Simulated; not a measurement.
**SrAl2Si2 (P-3m1): equation of state with a fit in Python**

Where is the equilibrium volume of SrAl2Si2 (P-3m1), and how stiff is it? A script is to give an equation of state with a fit; the system is SrAl2Si2 (P-3m1).

All numbers are computed with the Python package of the program. Level of theory: DFT LDA, plane waves, PAW.

### 1 The structure

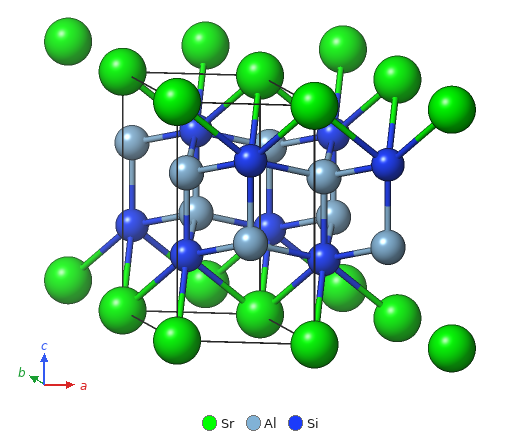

The structure that the script starts from, seen slightly off an axis (strontium green, aluminium light blue, silicon blue). 2×2×1 cells are drawn. Atoms on cell faces are repeated.

No structure file is read: the coordinates are typed or built in the script.

### 2 The code

Contents of run_eos.py:

```python
"""Energy against volume for SrAl2Si2, with a fit."""

import warnings

import dft as az
import numpy as np

vectors0 = np.array([
    [4.190385, 0.0, 0.0],
    [-2.095193, 3.62898, 0.0],
    [0.0, 0.0, 7.439216],
])
sites = [
    ("Sr", [0.0, 0.0, 0.0]),
    ("Al", [2 / 3, 1 / 3, 0.375904]),
    ("Al", [1 / 3, 2 / 3, 0.624096]),
    ("Si", [2 / 3, 1 / 3, 0.721937]),
    ("Si", [1 / 3, 2 / 3, 0.278063]),
]


def build(cell):
    crystal = az.Crystal(lattice=az.Lattice.of(cell))
    for symbol, position in sites:
        crystal = crystal.atom(symbol, position)
    return crystal

warnings.simplefilter("ignore", az.DeckWarning)

# scale the volume, keep shape and fractions
volumes, energies, pressures = [], [], []
for scale in np.linspace(0.9, 1.1, 9):
    cell = vectors0 * scale ** (1 / 3)
    setup = (
        build(cell).calculation()
        .pseudopotentials("paw")
        .functional("lda")
        .occupations("Methfessel-Paxton", width=0.1)
        .basis(500)
        .kpoints(8, 8, 4)
        .stress()
    )
    report = setup.run(threads=1).report
    volumes.append(abs(np.linalg.det(cell)) / len(sites))
    energies.append(report["free_energy_ev"] / len(sites))
    pressures.append(np.trace(report["stress_gpa"]) / 3)
    print(f"V = {volumes[-1]:8.4f} A^3/atom  F = {energies[-1]:.5f} eV/atom  P = {pressures[-1]:8.3f} GPa")

# third-order Birch-Murnaghan: a cubic in V^(-2/3)
x = np.array(volumes) ** (-2 / 3)
poly = np.polynomial.Polynomial.fit(x, energies, 3).convert()
roots = poly.deriv().roots()
x0 = min((r.real for r in roots if abs(r.imag) < 1e-9 and poly.deriv(2)(r.real) > 0), key=lambda r: abs(r - x.mean()))
v0 = x0 ** -1.5
b0 = 4 / 9 * poly.deriv(2)(x0) * v0 ** (-7 / 3) * 160.21766
b1 = 4 + 2 / 3 * x0 * poly.deriv(3)(x0) / poly.deriv(2)(x0)
print(f"V0 = {v0:.4f} A^3/atom, B0 = {b0:.1f} GPa, dB/dP = {b1:.2f}")
```

### 3 The input behind the calls

The package turns the script's settings into the engine's input (first run):

```yaml
crystal:
  lattice:
    - [4.045772234910662, 0.0, 0.0]
    - [-2.022886600200023, 3.503741666946138, 0.0]
    - [0.0, 0.0, 7.182484077788354]
  atoms:
    - { symbol: Sr, position: [0.0, 0.0, 0.0] }
    - { symbol: Al, position: [0.6666666666666666, 0.3333333333333333, 0.375904] }
    - { symbol: Al, position: [0.3333333333333333, 0.6666666666666666, 0.624096] }
    - { symbol: Si, position: [0.6666666666666666, 0.3333333333333333, 0.721937] }
    - { symbol: Si, position: [0.3333333333333333, 0.6666666666666666, 0.278063] }
basis:
  ecutwfc: 500.0
kpoints:
  mp_grid:
    grid: [8, 8, 4]
hamiltonian:
  xc: lda
  pseudopotentials:
    kind: paw
scf:
  occupations:
    method: methfessel_paxton
    width: 0.1
output:
  stress: true
```

### 4 Running it

Run with:

```console
$ python run_eos.py
```

The log of the run:

```text
V =  20.3628 A^3/atom  F = -1137.77823 eV/atom  P =    5.026 GPa
V =  20.9285 A^3/atom  F = -1137.79178 eV/atom  P =    2.699 GPa
V =  21.4941 A^3/atom  F = -1137.79763 eV/atom  P =    0.662 GPa
V =  22.0597 A^3/atom  F = -1137.79675 eV/atom  P =   -1.120 GPa
V =  22.6254 A^3/atom  F = -1137.78998 eV/atom  P =   -2.680 GPa
V =  23.1910 A^3/atom  F = -1137.77806 eV/atom  P =   -4.044 GPa
V =  23.7566 A^3/atom  F = -1137.76163 eV/atom  P =   -5.237 GPa
V =  24.3223 A^3/atom  F = -1137.74133 eV/atom  P =   -6.223 GPa
V =  24.8879 A^3/atom  F = -1137.71788 eV/atom  P =   -7.053 GPa
V0 = 21.6916 A^3/atom, B0 = 69.8 GPa, dB/dP = 4.36
```

It took 42 s on 1 thread of Arm Neoverse V2, shared host; peak memory 0.45 GiB.

### 5 What changed from run to run

The engine's inputs for some of the other runs:

Run 4, against run 1:

```diff
@@ -3,3 +3,3 @@
-    - [4.045772234910662, 0.0, 0.0]
-    - [-2.022886600200023, 3.503741666946138, 0.0]
-    - [0.0, 0.0, 7.182484077788354]
+    - [4.155170015769139, 0.0, 0.0]
+    - [-2.0775855036826902, 3.598482927899439, 0.0]
+    - [0.0, 0.0, 7.376698624119271]
```

Run 5, against run 1:

```diff
@@ -3,3 +3,3 @@
-    - [4.045772234910662, 0.0, 0.0]
-    - [-2.022886600200023, 3.503741666946138, 0.0]
-    - [0.0, 0.0, 7.182484077788354]
+    - [4.190385, 0.0, 0.0]
+    - [-2.095193, 3.62898, 0.0]
+    - [0.0, 0.0, 7.439216]
```

Run 6, against run 1:

```diff
@@ -3,3 +3,3 @@
-    - [4.045772234910662, 0.0, 0.0]
-    - [-2.022886600200023, 3.503741666946138, 0.0]
-    - [0.0, 0.0, 7.182484077788354]
+    - [4.225017851544408, 0.0, 0.0]
+    - [-2.1125094299046228, 3.658972930386498, 0.0]
+    - [0.0, 0.0, 7.500699912178662]
```

Lines on the test bed's own set-up are left out of the output.

### 6 The runs side by side

One row for each of the 9 runs:

| run | volume (Å³/atom) | energy from run 3 (meV/atom) | pressure (GPa) | SCF cycles | CPU time (s) |
| --- | --- | --- | --- | --- | --- |
| 1 | 20.363 | 19.40 | 5.03 | 6 | 3.8 |
| 2 | 20.928 | 5.85 | 2.70 | 6 | 3.9 |
| 3 | 21.494 | 0.00 | 0.66 | 7 | 4.1 |
| 4 | 22.060 | 0.88 | -1.12 | 6 | 4 |
| 5 | 22.625 | 7.65 | -2.68 | 6 | 4.6 |
| 6 | 23.191 | 19.57 | -4.04 | 6 | 4.6 |
| 7 | 23.757 | 36.00 | -5.24 | 6 | 5.5 |
| 8 | 24.322 | 56.30 | -6.22 | 7 | 4.9 |
| 9 | 24.888 | 79.75 | -7.05 | 7 | 5.1 |

Energies are free energies F = E - TS of the smeared occupations. 

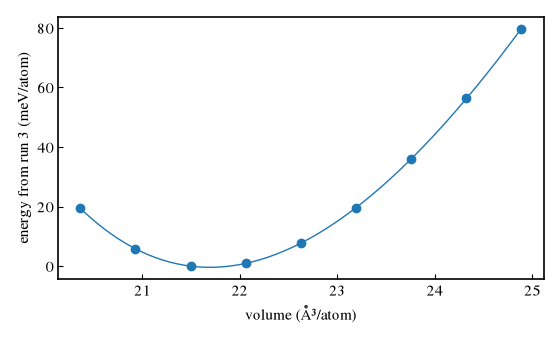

Energy against volume; the line is a third-order Birch-Murnaghan fit.

### 7 Outcome

| quantity | value |
| --- | --- |
| runs compared | 9 |
| range of energy | 79.75 meV/atom |
| lowest point, volume (Å³/atom) | 21.494 |
| equilibrium volume (fit) | 21.69 Å³/atom |
| bulk modulus (fit) | 70 GPa |

In words: A third-order Birch-Murnaghan fit through the 9 points has its minimum at 21.69 Å³ an atom, 4.1 % below the typed cell, with a bulk modulus of 70 GPa. From that minimum the energy rises by 19.8 meV an atom on the compressed side and 80.2 meV on the expanded side. What to keep in mind:
- Shape and fractional positions are held along the curve, so the bulk modulus is an upper value where they are free to relax.
- For a metal this k-point mesh is coarse: on a finer one energies can move by several to tens of meV an atom and pressures by half a GPa or more, differences at one mesh by less.
- Pressure is positive in compression.
- The structure comes from a database of computed cells and needn't be a stable or known phase.
